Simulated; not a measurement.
Fe (slab)

Input

```
crystal:
  lattice:
    - [2.3821024063, 0.0, 0.0]
    - [-0.7940341354, 2.2458676866, 0.0]
    - [0.0, 0.0, 26.6698708209]
  atoms:
    - { symbol: Fe, position: [0.5, 0.5, 0.2812162102], spin: 2.19 }
    - { symbol: Fe, position: [0.0, 0.0, 0.3541441402], spin: 2.19 }
    - { symbol: Fe, position: [0.5, 0.5, 0.4270720701], spin: 2.19 }
    - { symbol: Fe, position: [0.0, 0.0, 0.5], spin: 2.19 }
    - { symbol: Fe, position: [0.5, 0.5, 0.5729279299], spin: 2.19 }
    - { symbol: Fe, position: [0.0, 0.0, 0.6458558598], spin: 2.19 }
    - { symbol: Fe, position: [0.5, 0.5, 0.7187837898], spin: 2.19 }
basis:
  ecutwfc: 420
kpoints:
  mp_grid: { grid: [15, 15, 1] }
hamiltonian:
  xc: lda
scf:
  occupations: { method: gaussian, width: 0.1 }
output:
  forces: true
  eigenvalues: true
  populations: true
  write_density: true
  write_potential: true
  elf: true
  volumetric_format: npy
magnetization:
  spin_polarized: true
relax:
  adjacent_minimum: "off"
  f_tol: 0.02
  max_steps: 60
efield:
  axis: 3
  dipole_correction: true
checkpoint:
  read: start.run
  write: ck
  compress: false
  write_wavefunctions: false
  write_every: 100000
```

Run with:

```sh
dft run input.yaml --threads 2 --pin off --max-ram 5120MiB --backend cpu --events-out ev --progress --plain --runs-dir out
```

Spin-polarised.

Computed with DFT LDA, scalar-relativistic, plane waves, PAW.

In a PAW calculation such maps are meaningful between the atoms, not at the nuclei.

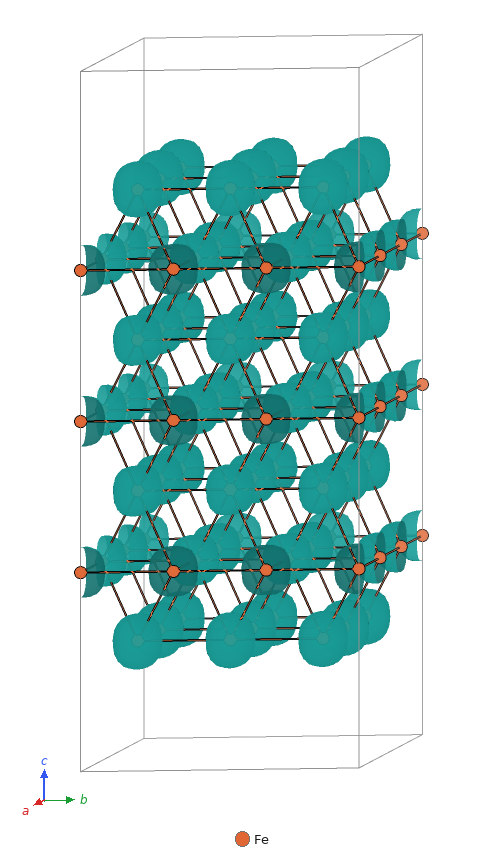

Figure 1. Isosurfaces of the spin density at +0.4 (teal) and −0.4 e/Å³ (pink), seen slightly off an axis. Sticks mark near contacts.

Q: Describe the spin distribution.

A: The largest spin moments sit on Fe: +2.2 μB (×2) and +2.0 μB (×5) in one cell of 7 atoms: parallel moments (a ferromagnetic arrangement) in this solution. The cell of the calculation (7 atoms) carries 14.5 μB of net spin moment. Only one sign reaches the isovalue.

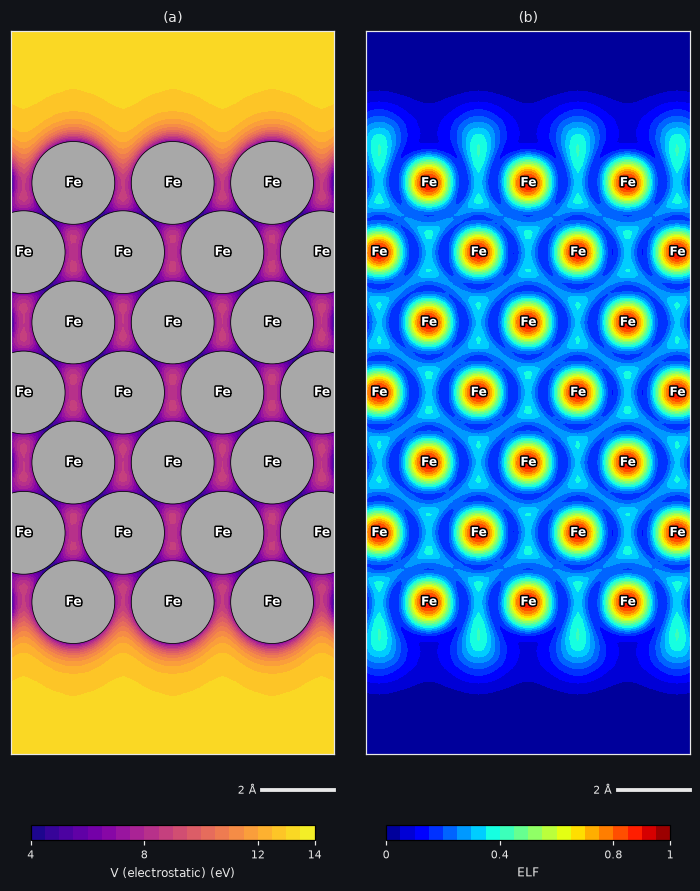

Figure 2. (a) electrostatic potential (local pseudopotential plus Hartree) felt by an electron; (b) electron localisation function on the (11̄0) plane of the calculation cell, a cut from vacuum to vacuum. Grey discs cover the atomic cores in the potential map.

Q: What do the fields say about this system?

A: Atoms in the plane: Fe. Fe–Fe (2.36 Å): the ELF is about 0.25 at the midpoint; no shared electron pair shows on this line. The features right at Fe lie inside the PAW spheres, where the map follows smoothed inner orbitals and isn't to be read closely. Outside the cores the potential energy rises away from the atoms and is highest in the vacuum; its zero is arbitrary.

Q: Does the calculation give a band gap?

A: It is metallic or semimetallic at this level of theory: no gap opens.

Cost: the LDA relaxation behind this (7 atoms in its input) took 11 min on 2 threads of Intel Xeon at 2.5 GHz (Skylake/Cascade Lake), with a peak memory of 1.1 GiB. The host was shared with other jobs. The program was a development build.
